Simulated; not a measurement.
System: TiO₂, space group P3_121 (No. 152).

The given structure:
```
CELL_PARAMETERS angstrom
5.56199 0.00000 0.00000
-2.78099 4.81682 0.00000
0.00000 0.00000 6.06023
ATOMIC_POSITIONS crystal
Ti 0.46617 0.00000 0.33333
Ti 0.00000 0.46617 0.66667
Ti 0.53383 0.53383 0.00000
O 0.41894 0.27174 0.21360
O 0.72826 0.14720 0.54693
O 0.85280 0.58106 0.88027
O 0.27174 0.41894 0.78640
O 0.14720 0.72826 0.45307
O 0.58106 0.85280 0.11973
```

How it was computed, with an electronic-structure code: all atoms of one element of a crystal moved along a line, all else fixed, by plane-wave density functional theory with PAW datasets, free energies less that of the undisturbed cell, pressure positive in compression; scalar-relativistic. Level: r2SCAN, no spin polarisation.

- wave cutoff: 500 eV
- k mesh: 6×6×4
- occupations: Gaussian
- smearing width: 0.05 eV
- k shift: (0, 0, 0) (mesh steps)
- start: relaxed
- moved element: O
- direction: (0.7071, −0.7071, 0) (Cartesian unit vector)

Describe the result: the energy change, force along the direction (sum over moved atoms), pressure and gap on the k mesh against displacement. The displacement takes the values −0.100, −0.075, −0.050, 0.000, 0.025, 0.075, 0.100 Å.

The energy rises on both sides of the starting structure, which is therefore the lowest of these points. The energy change is 0.3071 eV/cell at displacement −0.100 Å and 0.3292 eV/cell at 0.100 Å; the lowest computed point is at displacement 0.000 Å (0.0000 eV/cell). The force along the direction (sum over moved atoms) falls from 6.1 eV/Å at displacement −0.100 Å to −6.8 eV/Å at 0.100 Å, and changes sign near 0.000 Å. The pressure goes from 0.893 GPa at displacement −0.100 Å to 0.957 GPa at 0.100 Å, not monotonically, with a low of 0.010 GPa at 0.000 Å.

```csv
displacement (Å),energy change (eV/cell),force along the direction (sum over moved atoms) (eV/Å),pressure (GPa),gap on the k mesh (eV)
-0.100,0.3071,6.1,0.893,4.097
-0.075,0.1733,4.6,0.512,4.087
-0.050,0.0774,3.1,0.235,4.068
0.000,0.0000,0.0,0.010,4.054
0.025,0.0198,-1.6,0.068,4.057
0.075,0.1826,-5.0,0.539,4.077
0.100,0.3292,-6.8,0.957,4.089
```

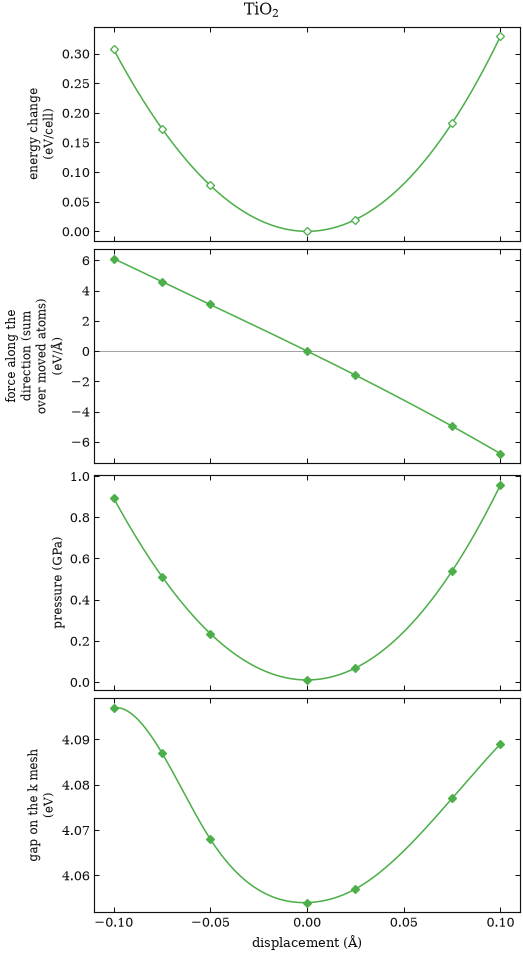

Timing: 7 of the runs behind this (r2SCAN single point; inputs of 9 atoms) needed 4.6 to 94 s of wall time each (median 93 s), on 2 threads of AMD EPYC 9R45 (Zen 5) or Arm Neoverse N1. Launch command: `dft run input.yaml --threads 2 --pin off --max-ram 5120MiB --backend cpu --events-out ev --progress --plain --runs-dir out`. The hosts were shared with other jobs. The program was a development build.
